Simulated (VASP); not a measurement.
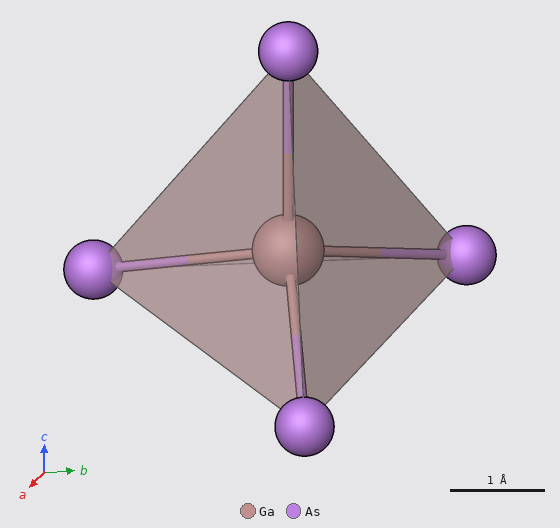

Coordination of Ga in GaAs (P6_3mc). Continuous shape measures are computed against ideal polyhedra (0 is ideal; above about 3 the distortion is strong). Source: a cell listed in the Materials Project, as set up for an electronic-structure calculation.

What geometry does the central atom have?

GaAs4: an essentially ideal tetrahedron (coordination number 4, S = 0.00; next best see-saw, S = 9.7).

Does the central atom sit at the centroid of its ligands?

Yes, to within 0.01 Å; the site symmetry is 3m.

How long are the bonds?

3 × Ga–As 2.45 Å and 1 × Ga–As 2.46 Å. The next neighbour, not counted, lies at 3.99 Å.

The PBEsol single point behind this (4 atoms in its input) needed 48 s (wall time) on one MPI rank of Intel Xeon Platinum 8488C (Sapphire Rapids). The host was shared with other jobs, which can slow a run.
